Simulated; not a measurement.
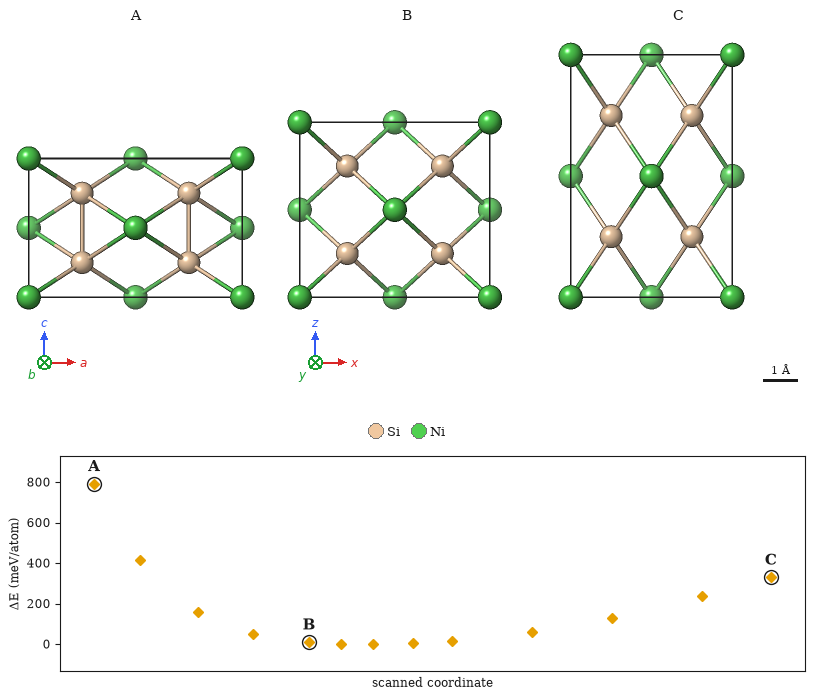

Frames of a one-coordinate scan of solid Si2Ni (Fm-3m). x, y and z are the Cartesian axes of the input. The picture is a ball-and-stick view of the conventional cell (4 times the calculation's cell), seen along the b axis. Lengths and directions refer to the drawn axes.

Computed with DFT PBE, scalar-relativistic, plane waves, PAW. Settings: plane-wave cutoff 420 eV; k-point mesh 16 × 16 × 16; occupations gaussian; smearing width 0.15 eV; no spin polarisation. Energies (free energies at the smearing named) are counted from the relaxed crystal.

What is being scanned?

The ratio of the cell's length along z to its lengths across, counted as 1 for the reference, is changed at fixed volume (a tetragonal or Bain path), with the atoms kept at their fractional coordinates. In the frames the relative ratio is 0.65 (A), 0.92 (B), 1.50 (C). The lowest computed point lies at the relative ratio 1.00 (0 meV/atom). At the ends of the scan the energy is 793 meV/atom (0.65) and 331 meV/atom (1.50). The distortion takes the space group from Fm-3m to I4/mmm. At the relative ratio 1.50 the cell of the drawing goes a 5.447 → 4.758 Å, b 5.447 → 4.758 Å, c 5.447 → 7.137 Å.

Cost: 12 of the runs behind this (PBE single point; inputs of 3 atoms) took 3.7 to 12 s of wall time each (median 8.3 s), on one thread of Intel Xeon Platinum 8488C (Sapphire Rapids). Launch command: `dft run input.yaml --threads 1 --pin off --max-ram 2560MiB --backend cpu --events-out ev --progress --plain --runs-dir out`. The hosts were shared with other jobs. The program was a development build.
